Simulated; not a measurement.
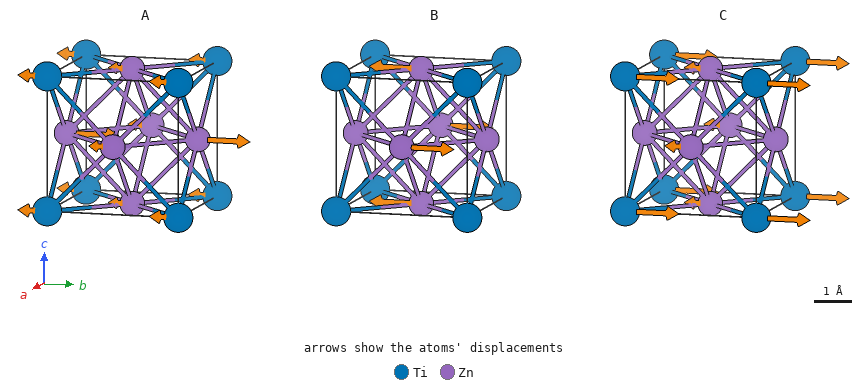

Modes of a crystal of TiZn3 at 0.98 times its rest volume, space group Pm-3m (No. 221), at the zone centre (one member of each degenerate set). The orange arrows give the relative displacements of the atoms. A ball-and-stick model of the cell of the calculation, seen slightly off an axis.

The calculation used an electronic-structure code, DFT LDA, scalar-relativistic, plane waves, PAW.

The frequencies depend somewhat on the k-mesh and the smearing.

> Give the symmetry species and the selection rules of each.

A is T₁u, infrared-active by symmetry (161 cm⁻¹). B is T₂u, silent by symmetry (neither infrared- nor Raman-active) (154 cm⁻¹). C is T₁u, infrared-active by symmetry (283 cm⁻¹). The crystal has a centre of inversion, so no mode is both. In a metal the free carriers screen the infrared response.

A run of the LDA phonon calculation behind this needed 4.7 min (wall time) on one thread of Arm Neoverse V1, with a peak memory of 2 GiB. The host was shared with other jobs. The program was a development build.
